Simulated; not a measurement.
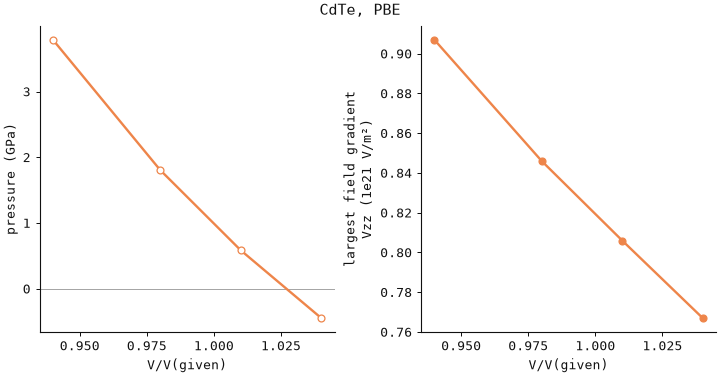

**Figure.** Pressure and largest field gradient Vzz against V/V(given) for CdTe, space group P6_3mc (No. 186).

V(given) is 35.33 Å³/atom.

The pressure falls from 3.788 GPa at V/V(given) 0.94 to −0.446 GPa at 1.04, and changes sign near 1.03. The largest field gradient Vzz falls from 0.907 1e21 V/m² at V/V(given) 0.94 to 0.767 1e21 V/m² at 1.04.

Calculation: periodic Kohn-Sham DFT of a crystal at fixed atoms, scaled to the stated factor times the given cell; pressure positive in compression. Level: PBE.

```
       setting            value
        method  frozen-core PAW
    relativity           scalar
        k mesh            8×8×4
   occupations      Fermi–Dirac
smearing width          0.01 eV
   wave cutoff           420 eV
       PAW set           soft_2
```

Cell as given: a = 4.633 Å, b = 4.633 Å, c = 7.602 Å, α = 90.00°, β = 90.00°, γ = 120.00°; 4 atoms.

Keep in mind: field gradient without spin-orbit coupling on heavy atoms; no spin-orbit coupling on heavy atoms; the atomic fractions, and in a volume scan the shape, are frozen while scaling, which makes layered, chain and framework solids too stiff.

Cost: 4 timed runs behind this (inputs of 4 atoms) took 18 to 26 s of wall time each, on one thread of Arm Neoverse V1. Launch command: `dft run input.yaml --threads 1 --pin off --max-ram 4096MiB --backend cpu --events-out ev --progress --plain --runs-dir out`. The hosts were shared with other jobs. The program was a development build.
